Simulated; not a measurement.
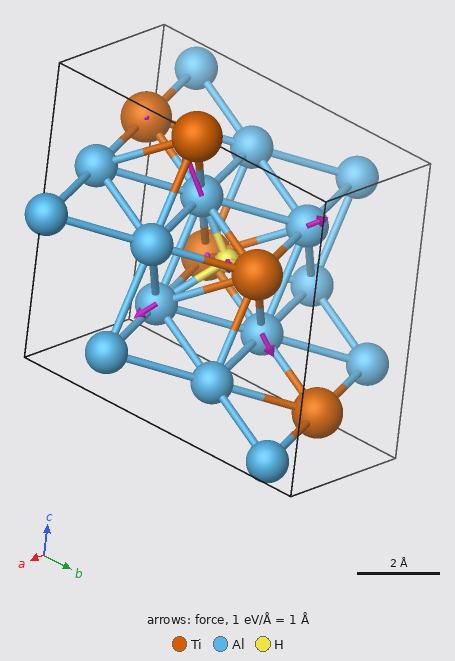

Starting geometry of a defect cell of composition Ti$_{5}$Al$_{15}$H with the computed forces as purple arrows. A ball-and-stick model of the cell of the calculation (origin shifted), seen slightly off an axis.

Case: H interstitial, charge +0, atoms relaxed.

Computed with DFT PBE, scalar-relativistic, plane waves, PAW. Set-up: plane-wave cutoff 420 eV; k-point mesh 4 × 4 × 4; occupations gaussian; smearing width 0.1 eV; mesh shifted by (0.5, 0.5, 0.5); no spin polarisation; atoms relaxed in a fixed cell; force threshold 0.02 eV/Å; at most 60 steps.

Is this structure relaxed? If not, where do the atoms go?

It isn't relaxed: the largest force vector, on an Al atom, is 1.27 eV/Å. The final displacements follow the starting forces only in part (cosine between the two patterns 0.44). The atom that moves furthest is the H atom (0.36 Å roughly along [0 −2 −3]). By element the largest moves are H 0.36 Å, Al 0.13 Å, Ti 0.04 Å. The cell doesn't change. Some distances before and after: Al–Al 2.889 → 3.113 Å, Al–H 2.097 → 1.876 Å, Al–H 1.766 → 1.982 Å, Al–Al 2.889 → 3.086 Å. Among the angles between lasting bonds that change: Ti–H–Ti 169.8° → 153.8°. After 5 geometry steps the energy has fallen by 0.182 eV per cell of the calculation. The largest force component goes from 1.3 to 0.0077 eV/Å.

Limits of the set-up: the periodic images lie only 7.5 Å apart, so the values are limited by the cell's size.

A run of the PBE relaxation behind this (21 atoms in its input) took 3.1 min of wall time on 4 threads of Arm Neoverse V1, with a peak memory of 1.2 GiB. Command: `dft run input.yaml --threads 4 --pin off --max-ram 8192MiB --backend cpu --events-out ev --progress --plain --runs-dir out`. The host was shared, so the time is rough. The program was a development build.
